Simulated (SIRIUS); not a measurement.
## HfC: 7 runs along one coordinate

System: HfC (2 atoms in the cell).
Method: Kohn-Sham DFT of a periodic cell, PBEsol, dojo-sr-pbesol-0.4.1-standard, no spin polarisation (SIRIUS 7.10.0).

The 7 runs differ only in the geometry, by an even scaling of the cell at fixed fractional positions. The structure derives from an entry of the Crystallography Open Database.

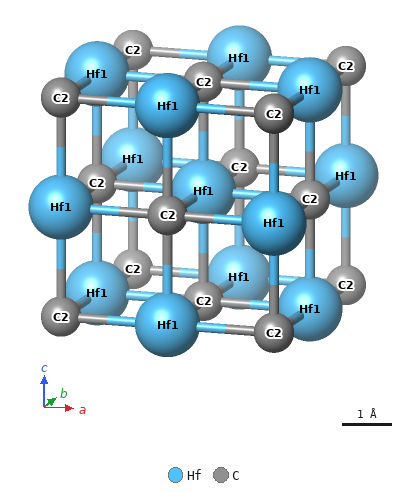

Figure 1. The structure of run 4 (ball-and-stick view of the cell 4 times as large as that of the calculation, set on its symmetry axes, seen slightly off an axis; atoms are numbered from 1 in the order of the input). An atom can appear more than once, as a periodic image.

### Input of run 4
```
{
  "control": {
    "processing_unit": "cpu",
    "verbosity": 2,
    "num_bands_to_print": 15,
    "print_forces": true,
    "print_stress": true
  },
  "parameters": {
    "electronic_structure_method": "pseudopotential",
    "xc_functionals": ["XC_GGA_X_PBE_SOL", "XC_GGA_C_PBE_SOL"],
    "gk_cutoff": 9.1,
    "pw_cutoff": 18.2,
    "ngridk": [10, 10, 10],
    "shiftk": [0, 0, 0],
    "smearing": "fermi_dirac",
    "smearing_width": 0.0018374661,
    "num_bands": 15,
    "num_mag_dims": 0,
    "num_dft_iter": 100,
    "energy_tol": 1e-08,
    "density_tol": 1e-06
  },
  "iterative_solver": {
    "type": "davidson",
    "min_tolerance": 1e-09,
    "tolerance_scale": [0.1, 0.25]
  },
  "mixer": {
    "type": "anderson",
    "beta": 0.7,
    "max_history": 8
  },
  "settings": {
    "tol_ne": 1e-10,
    "pseudo_grid_cutoff": 6.5
  },
  "unit_cell": {
    "lattice_vectors": [
      [0.0, 4.393613239755, 4.393613239755],
      [4.393613239755, 0.0, 4.393613239755],
      [4.393613239755, 4.393613239755, 0.0]
    ],
    "atom_coordinate_units": "lattice",
    "atom_types": ["Hf", "C"],
    "atom_files": {
      "Hf": "Hf.json",
      "C": "C.json"
    },
    "atoms": {
      "Hf": [
        [0.5, 0.5, 0.5]
      ],
      "C": [
        [0.0, 0.0, 0.0]
      ]
    }
  }
}
```

Command:
```bash
upf_to_json Hf.upf
upf_to_json C.upf
OMP_NUM_THREADS=1 sirius.scf --input=sirius.json --output=out.json --task=0
```

Lattice vectors (Å) and fractional positions of run 4:
```
   0.000000    2.325000    2.325000
   2.325000    0.000000    2.325000
   2.325000    2.325000    0.000000
Hf  0.500000  0.500000  0.500000
C   0.000000  0.000000  0.000000
```

Run 2 has the same physical settings and fractional positions; its lattice vectors (Å) are:
```
   0.000000    2.293577    2.293577
   2.293577    0.000000    2.293577
   2.293577    2.293577    0.000000
```

### Results, with one run withheld

```tsv
run	volume per atom (Å³)	free energy per atom, from the lowest run given (meV)	pressure (GPa)
1	11.814	12.44	9.66
2	12.065	?	?
3	12.317	0.00	−1.46
4	12.568	6.01	−6.22
5	12.819	19.13	−10.52
6	13.071	38.65	−14.40
7	13.322	63.96	−17.90
```

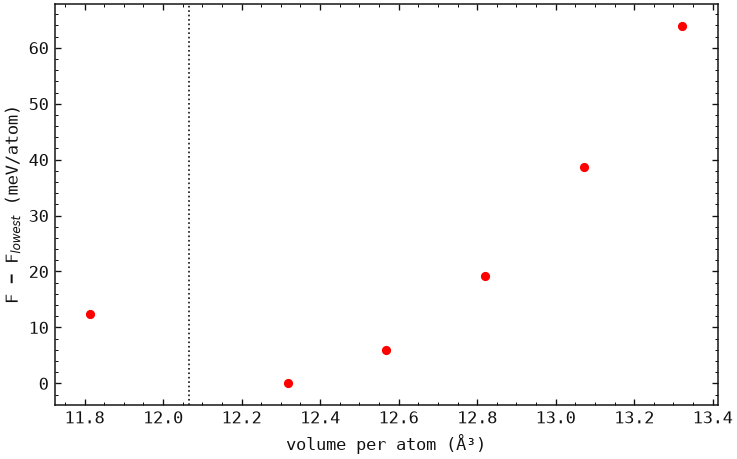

Figure 2. Free energy per atom of the runs given; the dotted line marks run 2.

Estimate the energy of run 2 from the others.

A cubic polynomial in V^(−2/3) (the Birch–Murnaghan form), fitted to the 6 runs given, misses them by at most 0.03 meV per atom. With x = V^(−2/3) − 0.18433 Å⁻², it reads F = 8.8863 − 4734.9 x + 6.0954e+05 x² + 38566 x³ (meV per atom). At run 2 it gives 1.87 meV per atom, and the run itself gives 1.86. The slope of the fit gives a pressure −dF/dV of 3.88 GPa there, and the run prints 3.82 GPa. The two needn't agree exactly: the fit is approximate, and the printed stress is taken on a finite basis. The fit has its minimum at 12.247 Å³ per atom, where V d²F/dV² gives 251 GPa: the bulk modulus at this level, since symmetry fixes the shape and the positions.

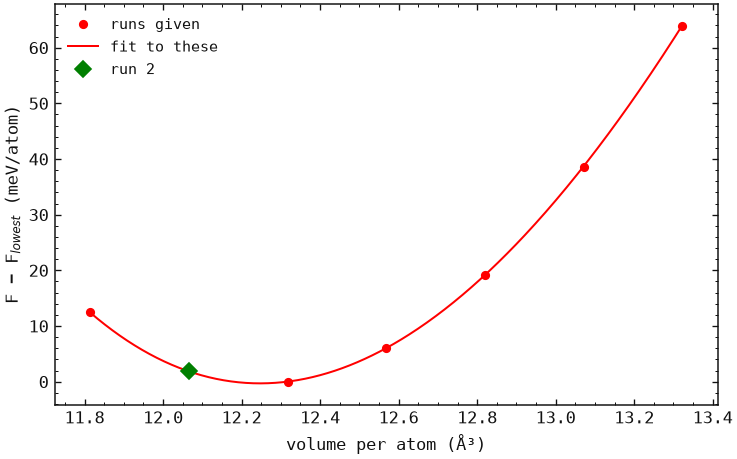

Figure 3. The fit and the withheld run.

### Some lines of the output (run 2)
```
[...]
[find] Total energy                   :     -62.46065369 (Ha),    -124.92130738 (Ry)
[find] Free energy (E-TS)             :     -62.46075038 (Ha),    -124.92150075 (Ry)
[find] Efermi                         :       0.58836553
[find] Total energy                   :     -62.46065431 (Ha),    -124.92130862 (Ry)
[find] Free energy (E-TS)             :     -62.46075079 (Ha),    -124.92150158 (Ry)
[find] Efermi                         :       0.58821909
[find] Total energy                   :     -62.46065433 (Ha),    -124.92130866 (Ry)
[find] Free energy (E-TS)             :     -62.46075080 (Ha),    -124.92150160 (Ry)
[find] Efermi                         :       0.58821489
[find] Total energy                   :     -62.46065432 (Ha),    -124.92130864 (Ry)
[find] Free energy (E-TS)             :     -62.46075080 (Ha),    -124.92150161 (Ry)
[find] Efermi                         :       0.58822284
[find] Total energy                   :     -62.46065432 (Ha),    -124.92130865 (Ry)
[find] Efermi                         :       0.58822161
```

Notes: Spin–orbit coupling is left out, which matters for Hf.

Run times: 7 timed runs behind this (PBEsol single point; inputs of 2 atoms) needed 32 to 35 s of wall time each (median 33 s), on one thread of Arm Neoverse V2. The hosts were shared, so the times are rough.
